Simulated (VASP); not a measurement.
Consider HfZn2.

```
CELL_PARAMETERS angstrom
-3.66000 0.00000 -3.66000
-3.66000 3.66000 0.00000
0.00000 3.66000 -3.66000
ATOMIC_POSITIONS crystal
Hf 0.78053 0.75353 0.74751
Hf 0.49031 0.54010 0.45812
Zn 0.14434 0.07889 0.15004
Zn 0.11903 0.14920 0.60126
Zn 0.12091 0.61340 0.13068
Zn 0.61785 0.11996 0.16234
```

Space group P1; changed on purpose from its base cell (atoms moved at random by about 0.15 A); not relaxed (largest force 1.9 eV/Å).

The calculation used VASP 6.6.1, Kohn-Sham DFT of a periodic cell, PBE with D3(BJ), VASP PAW PBE potentials, minimal.

### What will maps of the valence pseudo-density and electron localisation function show?

Hf–Hf (3.01 Å): the density is about 0.19 e/Å³ at the midpoint; the ELF is about 0.35 at the midpoint.
Zn–Zn (2.47 Å): ρ is about 0.32 e/Å³ halfway; the ELF is about 0.30 at the midpoint: no localised pair shows between them.

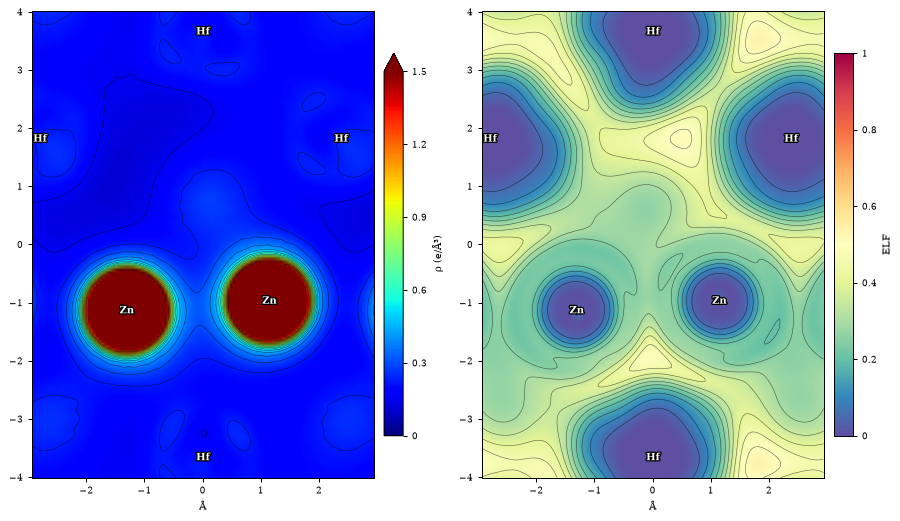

Computed valence pseudo-density and electron localisation function on the (11̄0) plane of the conventional cell, in this order. 

The density is the valence pseudo-density of a PAW calculation; it isn't the true density close to the nuclei.

The VASP run behind this (6 atoms in its input) needed 5.7 min (wall time) on one MPI rank of Intel Xeon Platinum 8375C (Ice Lake). The command was `mpirun -np 1 vasp_std > vasp.out`. The host was shared with other jobs, which can slow a run.
